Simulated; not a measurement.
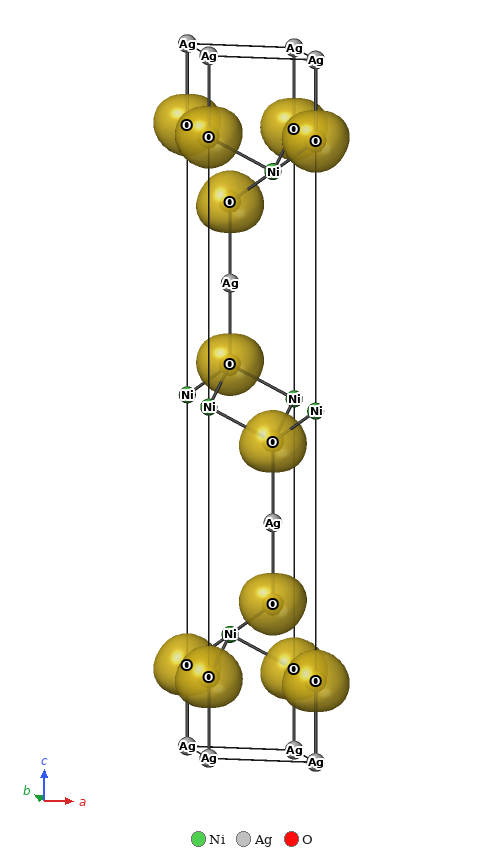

The picture shows: NiAgO2. Isosurface of the electron localisation function at 0.6 (yellow), seen slightly off an axis. Core shells and regions of very low density are left out. Sticks mark near contacts.

Space group R-3m; not relaxed (largest force 0.5 eV/Å); computed pressure about 4 GPa in this cell; spin-polarised.

All numbers below come from an electronic-structure code, DFT PBE, scalar-relativistic, plane waves, PAW.

```
Ni Ag O
1.0
     2.93900    0.00000    0.00000
    -1.46950    2.54525    0.00000
     0.00000    0.00000   18.36999
Ni Ag O
3 3 6
Direct
  0.33333 0.66667 0.16667
  0.00000 0.00000 0.50000
  0.66667 0.33333 0.83333
  0.00000 0.00000 0.00000
  0.66667 0.33333 0.33333
  0.33333 0.66667 0.66667
  0.00000 0.00000 0.11550
  0.66667 0.33333 0.44883
  0.33333 0.66667 0.78217
  0.66667 0.33333 0.21783
  0.33333 0.66667 0.55117
  0.00000 0.00000 0.88450
```

Question: What do the ELF domains correspond to?

Answer: At this value the surface marks out six regions wrapped around O (the valence shell of each), counted in one cell of 12 atoms. Regions shared between cells count once. Along the contacts the grid gives the following. Ni–O (1.94 Å): the ELF peaks at about 0.85 in the valence shell of O, 0.6 Å from its nucleus, and is about 0.25 at the midpoint; no shared electron pair shows on this line. Ag–O (2.12 Å): the ELF peaks at about 0.85 in the valence shell of O, 0.6 Å from its nucleus, and drops to about 0.15 between the two atoms: no localised pair shows between them.

Question: Does the calculation make it a metal, or give it a gap?

Answer: It has no gap at the Fermi level in this calculation; for some compounds with open d or f shells that is a failure of the functional, or of the magnetic order tried, and not a property.

The PBE single point behind this (4 atoms in its input) took 2.5 min on one thread of Intel Xeon Platinum 8375C (Ice Lake). The command was `dft run input.yaml --threads 1 --pin off --max-ram 2560MiB --backend cpu --events-out ev --progress --plain --runs-dir out`. The host was shared, and the program was a development build.
